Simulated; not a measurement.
Consider CaFeO2.

```cif
data_structure
_symmetry_space_group_name_H-M 'P 1'
_symmetry_Int_Tables_number 1
_cell_length_a 3.8408
_cell_length_b 3.8408
_cell_length_c 3.2247
_cell_angle_alpha 90.000
_cell_angle_beta 90.000
_cell_angle_gamma 90.000
_cell_volume 47.57
loop_
_atom_site_label
_atom_site_type_symbol
_atom_site_fract_x
_atom_site_fract_y
_atom_site_fract_z
_atom_site_occupancy
Ca1 Ca 0.50000 0.50000 0.50000 1
Fe1 Fe 0.00000 0.00000 0.00000 1
O1 O 0.50000 0.00000 0.00000 1
O2 O 0.00000 0.50000 0.00000 1
```

Space group P4/mmm; computed pressure about −6 GPa in this cell; spin-polarised.

Theory: DFT PBEsol, scalar-relativistic, plane waves, PAW.

> What will maps of the valence pseudo-density, electron localisation function and spin density show?

Fe–O (1.92 Å): ρ is about 0.71 e/Å³ halfway; the ELF peaks at about 0.80 in the valence shell of O, 0.6 Å from its nucleus, and is about 0.20 at the midpoint: no localised pair shows between them.
Ca–O (2.51 Å): the density is about 0.2 e/Å³ at the midpoint; the ELF is about 0.05 at the midpoint: no localised pair shows between them.
The largest spin moments sit on Fe: +2.5 μB in one cell of 4 atoms, with smaller moments on O (up to +0.13 μB): parallel main moments, as the calculation's own cell holds one site of this kind. The cell of the calculation (4 atoms) carries 3.0 μB of net spin moment.
Bader's partition of the density gives Ca +1.51, Fe +1.02 and O −1.26 e.

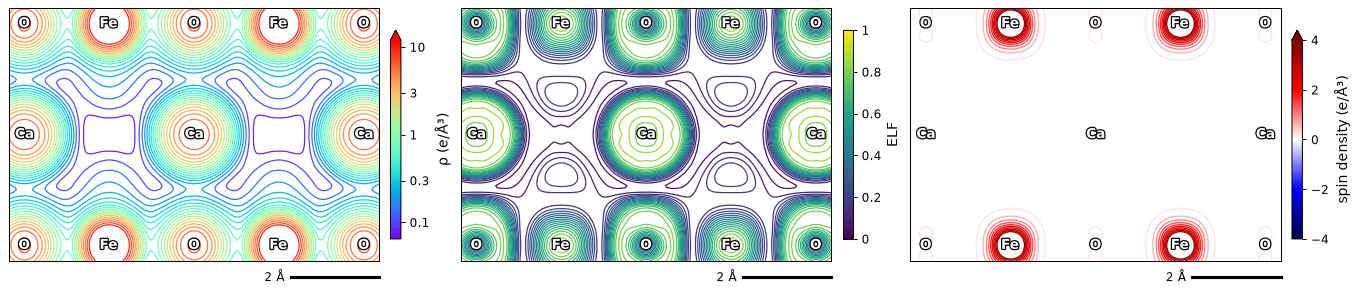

Computed valence pseudo-density, electron localisation function and spin density on the (101̄) plane of the conventional cell, in this order. 

Time and hardware: the PBEsol single point behind this (4 atoms in its input) took 2.1 min on one thread of Arm Neoverse V1. Command: `dft run input.yaml --threads 1 --pin off --max-ram 2560MiB --backend cpu --events-out ev --progress --plain --runs-dir out`. The host was shared with other jobs. The program was a development build.
